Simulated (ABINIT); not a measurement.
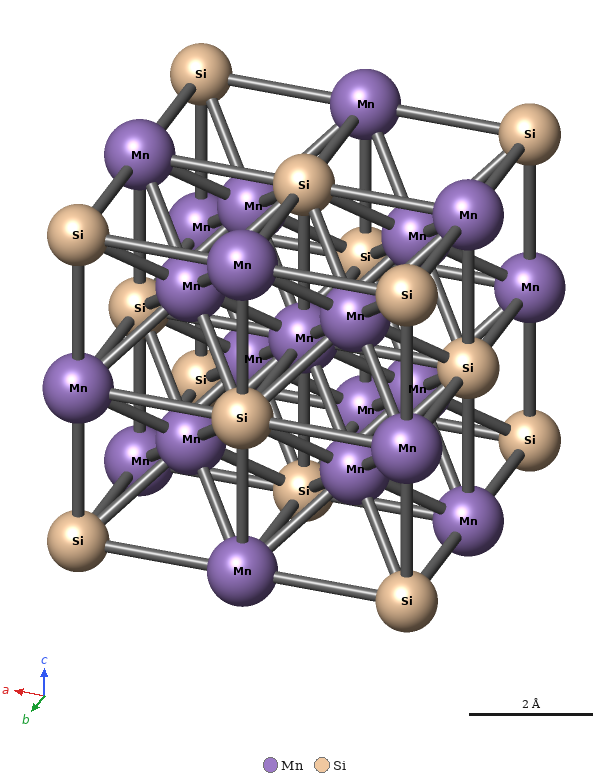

Fig. 1: The input geometry (ball-and-stick view of the cell 4 times as large as that of the calculation, set on its symmetry axes, seen at an oblique angle). An atom can appear more than once, as a periodic image.

Mn3Si: single-point calculation

The run: single-point calculation of Mn3Si (Fm-3m, 4 atoms in the cell). Method and program: Kohn-Sham DFT of a periodic cell, PBEsol, JTH PAW PBE v2.0, spin-polarised (ABINIT 10.8.3).

The structure derives from an entry of the Crystallography Open Database.

**Log**
```
.Version 10.8.3 of ABINIT
 Symmetries : space group Fm -3 m (#225); Bravais cF (face-center cubic)
================================================================================
 Values of the parameters that define the memory need of the present run
     intxc =       0    ionmov =       0      iscf =      17    lmnmax =      18
     lnmax =       6     mgfft =      36  mpssoang =       3    mqgrid =    3001
     natom =       4  nloc_mem =       2    nspden =       2   nspinor =       1
    nsppol =       2      nsym =      48    n1xccc =       1    ntypat =       2
    occopt =       3   xclevel =       2
       mpw =        2018          nfft =       46656          nkpt =          29
 PAW method is used; the additional fine FFT grid is defined by:
   mgfftf=        48    nfftf =    110592
================================================================================
================================================================================

--------------------------------------------------------------------------------
------------- Echo of variables that govern the present computation ------------
--------------------------------------------------------------------------------
 -outvars: echo values of preprocessed input variables --------
            acell      1.0000000000E+00  1.0000000000E+00  1.0000000000E+00 Bohr
              amu      5.49380500E+01  2.80855000E+01
             ecut      2.60000000E+01 Hartree
           enunit           1
              ixc     -116133
         kptrlatt        8    0    0      0    8    0      0    0    8
          kptrlen      6.11676379E+01
            natom           4
            nband          33
            ngfft          36      36      36
          ngfftdg          48      48      48
             nkpt          29
           nspden           2
           nsppol           2
            nstep         100
             nsym          48
           ntypat           2
           occopt           3
        pawecutdg      4.80000000E+01 Hartree
         pawxcdev           0
           prtden           0
        prtebands           0
           prteig           0
            prtwf           0
            rprim      0.0000000000E+00  5.4065064426E+00  5.4065064426E+00
                       5.4065064426E+00  0.0000000000E+00  5.4065064426E+00
                       5.4065064426E+00  5.4065064426E+00  0.0000000000E+00
          spgroup         225
           spinat      0.0000000000E+00  0.0000000000E+00  5.0000000000E+00
                       0.0000000000E+00  0.0000000000E+00  5.0000000000E+00
                       0.0000000000E+00  0.0000000000E+00  5.0000000000E+00
                       0.0000000000E+00  0.0000000000E+00  0.0000000000E+00
           tolvrs      1.00000000E-09
           tsmear      1.83747000E-03 Hartree
            typat      1  1  1  2
           useylm           1
           xangst      4.2914999971E+00  4.2914999971E+00  4.2914999971E+00
                       1.4304999990E+00  1.4304999990E+00  1.4304999990E+00
                       2.8609999981E+00  2.8609999981E+00  2.8609999981E+00
                       0.0000000000E+00  0.0000000000E+00  0.0000000000E+00
            xcart      8.1097596639E+00  8.1097596639E+00  8.1097596639E+00
                       2.7032532213E+00  2.7032532213E+00  2.7032532213E+00
                       5.4065064426E+00  5.4065064426E+00  5.4065064426E+00
                       0.0000000000E+00  0.0000000000E+00  0.0000000000E+00
             xred      7.5000000000E-01  7.5000000000E-01  7.5000000000E-01
                       2.5000000000E-01  2.5000000000E-01  2.5000000000E-01
                       5.0000000000E-01  5.0000000000E-01  5.0000000000E-01
                       0.0000000000E+00  0.0000000000E+00  0.0000000000E+00
            znucl       25.00000   14.00000

================================================================================

 chkinp: Checking input parameters for consistency.

================================================================================
== DATASET  1 ==================================================================

--- !DatasetInfo
iteration_state: {dtset: 1, }
dimensions: {natom: 4, nkpt: 29, mband: 33, nsppol: 2, nspinor: 1, nspden: 2, mpw: 2018, }
cutoff_energies: {ecut:  26.0, pawecutdg:  48.0, }
electrons: {nelect:   4.90000000E+01, charge:   0.00000000E+00, occopt:   3.00000000E+00, tsmear:   1.83747000E-03, }
meta: {optdriver: 0, ionmov: 0, optcell: 0, iscf: 17, paral_kgb: 0, }
...

 Real(R)+Recip(G) space primitive vectors, cartesian coordinates (Bohr,Bohr^-1):
 R(1)=  0.0000000  5.4065064  5.4065064  G(1)= -0.0924812  0.0924812  0.0924812
 R(2)=  5.4065064  0.0000000  5.4065064  G(2)=  0.0924812 -0.0924812  0.0924812
 R(3)=  5.4065064  5.4065064  0.0000000  G(3)=  0.0924812  0.0924812 -0.0924812
 Unit cell volume ucvol=  3.1606774E+02 bohr^3
 Angles (23,13,12)=  6.00000000E+01  6.00000000E+01  6.00000000E+01 degrees

 Coarse grid specifications (used for wave-functions):

 getcut: wavevector=  0.0000  0.0000  0.0000  ngfft=  36  36  36
         ecut(hartree)=     26.000   => boxcut(ratio)=   2.05125

 Fine grid specifications (used for densities):

 getcut: wavevector=  0.0000  0.0000  0.0000  ngfft=  48  48  48
         ecut(hartree)=     48.000   => boxcut(ratio)=   2.01291

--- Pseudopotential description ------------------------------------------------
- pspini: atom type   1  psp file is ./Mn.GGA_PBE-JTH.xml
 Pseudopotential format is: paw10
 basis_size (lnmax)=  6 (lmn_size= 18), orbitals=   0   0   1   1   2   2
 Spheres core radius: rc_sph= 2.11191681
 Shapefunction is SIN type: shapef(r)=[sin(pi*r/rshp)/(pi*r/rshp)]**2
 Radius for shape functions =  1.80270168
 Compensation charge density is not taken into account in XC energy/potential

- pspini: atom type   2  psp file is ./Si.GGA_PBE-JTH.xml
 Pseudopotential format is: paw10
 basis_size (lnmax)=  4 (lmn_size=  8), orbitals=   0   0   1   1
 Spheres core radius: rc_sph= 1.90944987
 Shapefunction is BESSEL type: shapef(r,l)=aa(1,l)*jl(q(1,l)*r)+aa(2,l)*jl(q(2,l)*r)
 Radius for shape functions =  1.60149249
 Compensation charge density is not taken into account in XC energy/potential

   4.61853279E+03                                ecore*ucvol(ha*bohr**3)
--------------------------------------------------------------------------------

================================================================================

--- !BeginCycle
iteration_state: {dtset: 1, }
solver: {iscf: 17, nstep: 100, nline: 4, wfoptalg: 10, }
tolerances: {tolvrs: 1.00E-09, }
...

     iter   Etot(hartree)      deltaE(h)  residm     nres2   difmagsph maxmagsph
 ETOT  1  -293.41686597297    -2.934E+02 1.423E+00 3.739E+03 5.775E+00 5.775E+00
 ETOT  2  -336.67155412142    -4.325E+01 2.826E+00 7.243E+03 4.069E+00 1.706E+00
 ETOT  3  -320.67701510077     1.599E+01 1.382E+00 1.859E+03 9.727E-01 2.595E+00
 ETOT  4  -318.98654442319     1.690E+00 4.671E-01 7.443E+02 1.656E+00 3.494E+00
 ETOT  5  -318.58861007373     3.979E-01 1.686E-01 3.819E+02 2.192E+00 3.342E+00
 ETOT  6  -318.35720679955     2.314E-01 8.495E-02 1.406E+02 6.081E-01 2.983E+00
 ETOT  7  -318.21104681441     1.462E-01 3.369E-02 4.391E+01 4.835E-01 2.578E+00
 ETOT  8  -318.25854106776    -4.749E-02 1.006E-02 9.607E+01 6.953E-01 2.946E+00
 ETOT  9  -318.15781452052     1.007E-01 2.004E-02 7.194E+01 5.037E-01 3.450E+00
 ETOT 10  -318.23516867265    -7.735E-02 2.545E-02 2.093E+01 1.664E+00 2.100E+00
[... 42 further cycles ...]
 ETOT 53  -318.26912524124    -1.812E-07 1.188E-04 9.229E-05 3.419E-04 2.566E+00
 ETOT 54  -318.26912528279    -4.155E-08 2.107E-04 3.652E-05 2.380E-04 2.566E+00
 ETOT 55  -318.26912530180    -1.901E-08 9.738E-05 3.058E-06 3.257E-04 2.567E+00
 ETOT 56  -318.26912531406    -1.227E-08 1.658E-04 7.055E-07 6.146E-05 2.567E+00
 ETOT 57  -318.26912532302    -8.958E-09 7.373E-05 5.098E-08 9.541E-05 2.567E+00
 ETOT 58  -318.26912532707    -4.047E-09 1.210E-04 5.926E-08 3.379E-05 2.567E+00
 ETOT 59  -318.26912532902    -1.951E-09 5.250E-05 1.426E-08 3.223E-05 2.567E+00
 ETOT 60  -318.26912533019    -1.175E-09 8.383E-05 4.498E-09 1.698E-05 2.567E+00
 ETOT 61  -318.26912533090    -7.069E-10 3.581E-05 2.349E-09 4.424E-06 2.567E+00
 ETOT 62  -318.26912533134    -4.451E-10 5.599E-05 3.309E-10 2.481E-06 2.567E+00

 At SCF step   62       nres2   =  3.31E-10 < tolvrs=  1.00E-09 =>converged.

 Cartesian components of stress tensor (hartree/bohr^3)
  sigma(1 1)=  5.07453507E-04  sigma(3 2)=  0.00000000E+00
  sigma(2 2)=  5.07453507E-04  sigma(3 1)=  0.00000000E+00
  sigma(3 3)=  5.07453507E-04  sigma(2 1)=  0.00000000E+00

--- !ResultsGS
iteration_state: {dtset: 1, }
comment   : Summary of ground state results
lattice_vectors:
- [  0.0000000,   5.4065064,   5.4065064, ]
- [  5.4065064,   0.0000000,   5.4065064, ]
- [  5.4065064,   5.4065064,   0.0000000, ]
lattice_lengths: [   7.64595,    7.64595,    7.64595, ]
lattice_angles: [ 60.000,  60.000,  60.000, ] # degrees, (23, 13, 12)
lattice_volume:   3.1606774E+02
convergence: {deltae: -4.451E-10, res2:  3.309E-10, residm:  5.599E-05, diffor: null, }
etotal    :  -3.18269125E+02
entropy   :   0.00000000E+00
fermie    :   3.66028562E-01
cartesian_stress_tensor: # hartree/bohr^3
- [  5.07453507E-04,   0.00000000E+00,   0.00000000E+00, ]
- [  0.00000000E+00,   5.07453507E-04,   0.00000000E+00, ]
- [  0.00000000E+00,   0.00000000E+00,   5.07453507E-04, ]
pressure_GPa:  -1.4930E+01
xred      :
- [  7.5000E-01,   7.5000E-01,   7.5000E-01, Mn]
- [  2.5000E-01,   2.5000E-01,   2.5000E-01, Mn]
- [  5.0000E-01,   5.0000E-01,   5.0000E-01, Mn]
- [  0.0000E+00,   0.0000E+00,   0.0000E+00, Si]
cartesian_forces: # hartree/bohr
- [ -2.18864320E-31,   7.29547734E-32,   7.29547734E-32, ]
- [  7.29547734E-32,  -2.43182578E-32,  -2.43182578E-32, ]
- [  7.29547734E-32,  -2.43182578E-32,  -2.43182578E-32, ]
- [  7.29547734E-32,  -2.43182578E-32,  -2.43182578E-32, ]
force_length_stats: {min:   8.06545367E-32, max:   2.41963610E-31, mean:   1.20981805E-31, }
...

 Integrated electronic and magnetization densities in atomic spheres:
 ------------------------------------------------------------------------------------------------------------
 Radius=ratsph(iatom), smearing ratsm=  0.0000. Diff(up-dn)=approximate z local magnetic moment.
    Atom    Radius    up_density   dn_density  Total(up+dn)  Diff(up-dn)
    1 Mn   2.11192     6.265785     7.087785     13.353569    -0.822000
    2 Mn   2.11192     6.265785     7.087785     13.353569    -0.822000
    3 Mn   2.11192     7.925056     5.358084     13.283141     2.566972
    4 Si   1.90945     0.780936     0.746224      1.527160     0.034713
 ------------------------------------------------------------------------------------------------------------
  Sum:                21.237563    20.279877     41.517440     0.957685
 Total magnetization (from the atomic spheres):                0.957685
 Total magnetization (exact up - dn):                          1.011669

================================================================================

 ----iterations are completed or convergence reached----

 Mean square residual over all n,k,spin=   36.075E-09; max=  55.989E-06
 reduced coordinates (array xred) for    4 atoms
       0.750000000000      0.750000000000      0.750000000000
       0.250000000000      0.250000000000      0.250000000000
       0.500000000000      0.500000000000      0.500000000000
       0.000000000000      0.000000000000      0.000000000000
 rms dE/dt=  5.2591E-31; max dE/dt=  1.0518E-30; dE/dt below (all hartree)
    1      -0.000000000000      0.000000000000      0.000000000000
    2       0.000000000000      0.000000000000      0.000000000000
    3       0.000000000000      0.000000000000      0.000000000000
    4       0.000000000000      0.000000000000      0.000000000000

 cartesian coordinates (angstrom) at end:
    1      4.29149999712485     4.29149999712485     4.29149999712485
    2      1.43049999904162     1.43049999904162     1.43049999904162
    3      2.86099999808323     2.86099999808323     2.86099999808323
    4      0.00000000000000     0.00000000000000     0.00000000000000

 cartesian forces (hartree/bohr) at end:
    1     -0.00000000000000     0.00000000000000     0.00000000000000
    2      0.00000000000000    -0.00000000000000    -0.00000000000000
    3      0.00000000000000    -0.00000000000000    -0.00000000000000
    4      0.00000000000000    -0.00000000000000    -0.00000000000000
 frms,max,avg= 8.0654537E-32 2.1886432E-31   0.000E+00  0.000E+00  0.000E+00 h/b

 cartesian forces (eV/Angstrom) at end:
    1     -0.00000000000000     0.00000000000000     0.00000000000000
    2      0.00000000000000    -0.00000000000000    -0.00000000000000
    3      0.00000000000000    -0.00000000000000    -0.00000000000000
    4      0.00000000000000    -0.00000000000000    -0.00000000000000
 frms,max,avg= 4.1474230E-30 1.1254456E-29   0.000E+00  0.000E+00  0.000E+00 e/A
 length scales=  1.000000000000  1.000000000000  1.000000000000 bohr
              =  0.529177210544  0.529177210544  0.529177210544 angstroms
 Fermi (or HOMO) energy (eV) =   9.96014   Average Vxc (eV)= -12.76540
 Eigenvalues (   eV  ) for nkpt=  29  k points, SPIN UP:
 kpt#   1, nband= 33, wtk=  0.00195, kpt=  0.0000  0.0000  0.0000 (reduced coord)
 -70.28302  -68.31273  -68.28824  -39.15886  -39.15886  -39.15886  -37.25057  -37.25057
 -37.25057  -37.15481  -37.15481  -37.15481   -1.11416    6.08926    6.08926    6.34073
   6.34073    6.34073    7.34433    7.34433    7.34433    9.86225    9.86225   10.73249
  10.73249   10.73249   11.24226   11.24226   13.34805   14.68909   14.68909   14.68909
  15.91892
 prteigrs : prtvol=0 or 1, do not print more k-points.

 Eigenvalues (   eV  ) for nkpt=  29  k points, SPIN DOWN:
 kpt#   1, nband= 33, wtk=  0.00195, kpt=  0.0000  0.0000  0.0000 (reduced coord)
 -69.19654  -69.16687  -67.43739  -38.10900  -38.10900  -38.10900  -38.04127  -38.04127
 -38.04127  -36.35648  -36.35648  -36.35648   -1.06146    5.95347    5.95347    5.95347
   6.61372    6.61372    8.59264    8.59264    8.59264   10.01463   10.01463   10.01463
  10.68924   10.68924   11.77772   11.77772   13.69489   14.29958   14.29958   14.29958
  16.49214
 prteigrs : prtvol=0 or 1, do not print more k-points.

--- !EnergyTerms
iteration_state     : {dtset: 1, }
comment             : Components of total free energy in Hartree
kinetic             :  4.01128834846591E+01
hartree             :  7.14504572863344E+01
xc                  : -1.37272734597238E+01
Ewald energy        : -2.17492316588534E+02
psp_core            :  1.46124776920409E+01
local_psp           : -1.89947670822715E+02
PAW spherical_terms : -2.32769407955061E+01
internal            : -3.18268383203444E+02
'-kT*entropy'       : -7.41887553223148E-04
total_energy        : -3.18269125090997E+02
total_energy_eV     : -8.66054409302157E+03
...

--- !EnergyTermsDC
iteration_state     : {dtset: 1, }
comment             : '"Double-counting" decomposition of free energy'
band_energy         : -3.36437812193419E+01
Ewald energy        : -2.17492316588534E+02
psp_core            :  1.46124776920409E+01
xc_dc               : -6.86081329081376E+01
PAW spherical_terms : -1.31366304198187E+01
internal            : -3.18268383443791E+02
'-kT*entropy'       : -7.41887553223148E-04
total_energy_dc     : -3.18269125331344E+02
total_energy_dc_eV  : -8.66054409956175E+03
...

--- !EnergyTermsWithPAWCore
iteration_state     : {dtset: 1, }
comment             : 'Components of total free energy, including PAW core contributions'
Total energy        : -3.76216168321260E+03
Total energy DC     : -3.76216168345294E+03
Total energy (eV)   : -1.02373634681728E+05
Total energy DC (eV): -1.02373634688268E+05
...

 Cartesian components of stress tensor (hartree/bohr^3)
  sigma(1 1)=  5.07453507E-04  sigma(3 2)=  0.00000000E+00
  sigma(2 2)=  5.07453507E-04  sigma(3 1)=  0.00000000E+00
  sigma(3 3)=  5.07453507E-04  sigma(2 1)=  0.00000000E+00

-Cartesian components of stress tensor (GPa)         [Pressure= -1.4930E+01 GPa]
- sigma(1 1)=  1.49297976E+01  sigma(3 2)=  0.00000000E+00
- sigma(2 2)=  1.49297976E+01  sigma(3 1)=  0.00000000E+00
- sigma(3 3)=  1.49297976E+01  sigma(2 1)=  0.00000000E+00

== END DATASET(S) ==============================================================
================================================================================

 -outvars: echo values of variables after computation  --------
            acell      1.0000000000E+00  1.0000000000E+00  1.0000000000E+00 Bohr
           etotal     -3.1826912533E+02
            fcart     -2.1886432031E-31  7.2954773438E-32  7.2954773438E-32
                       7.2954773438E-32 -2.4318257813E-32 -2.4318257813E-32
                       7.2954773438E-32 -2.4318257813E-32 -2.4318257813E-32
                       7.2954773438E-32 -2.4318257813E-32 -2.4318257813E-32
            rprim      0.0000000000E+00  5.4065064426E+00  5.4065064426E+00
                       5.4065064426E+00  0.0000000000E+00  5.4065064426E+00
                       5.4065064426E+00  5.4065064426E+00  0.0000000000E+00
           strten      5.0745350666E-04  5.0745350666E-04  5.0745350666E-04
                       0.0000000000E+00  0.0000000000E+00  0.0000000000E+00
           xangst      4.2914999971E+00  4.2914999971E+00  4.2914999971E+00
                       1.4304999990E+00  1.4304999990E+00  1.4304999990E+00
                       2.8609999981E+00  2.8609999981E+00  2.8609999981E+00
                       0.0000000000E+00  0.0000000000E+00  0.0000000000E+00
             xred      7.5000000000E-01  7.5000000000E-01  7.5000000000E-01
                       2.5000000000E-01  2.5000000000E-01  2.5000000000E-01
                       5.0000000000E-01  5.0000000000E-01  5.0000000000E-01
                       0.0000000000E+00  0.0000000000E+00  0.0000000000E+00
 Calculation completed.
```

The run was set up as follows.

**Input file**
```
pp_dirpath "./"
pseudos "Mn.GGA_PBE-JTH.xml, Si.GGA_PBE-JTH.xml"

acell 3*1.0
rprim
     0.0000000000     5.4065064426     5.4065064426
     5.4065064426     0.0000000000     5.4065064426
     5.4065064426     5.4065064426     0.0000000000
ntypat 2
znucl 25 14
natom 4
typat 1 1 1 2
xred
     0.7500000000     0.7500000000     0.7500000000
     0.2500000000     0.2500000000     0.2500000000
     0.5000000000     0.5000000000     0.5000000000
     0.0000000000     0.0000000000     0.0000000000

ecut 26.0
pawecutdg 48.0
pawxcdev 0

kptopt 1
ngkpt 8 8 8
nshiftk 1
shiftk 0.0 0.0 0.0

ixc -116133

nband 33
occopt 3
tsmear 0.00183747

nsppol 2
spinat
     0.0000000000     0.0000000000     5.0000000000
     0.0000000000     0.0000000000     5.0000000000
     0.0000000000     0.0000000000     5.0000000000
     0.0000000000     0.0000000000     0.0000000000

nstep 100
tolvrs 1.0e-9

iomode 3
prtwf 0
prtden 0
prteig 0
prtebands 0
enunit 1
```

Launch command:
```bash
abinit run.abi > log 2>&1
```

**Summary**

```csv
quantity,value
outcome,converged
space group (tolerance 0.01 Å),Fm-3m (225)
electrons treated,49
free energy,−8660.5441 eV
Fermi energy,9.960 eV
gap on the k-point mesh,none (metallic)
net moment of the cell,1.01 μB
pressure,−14.93 GPa
largest force (length of the vector),under 0.001 eV/Å
hardware,"1 thread of Intel Xeon (Granite Rapids), 16 GiB of memory available, shared host"
wall time,8.9 min
peak memory,0.24 GiB
```

**Remarks**

The cell is under a tension of 14.9 GPa at this level, so it is not at its volume of zero pressure.
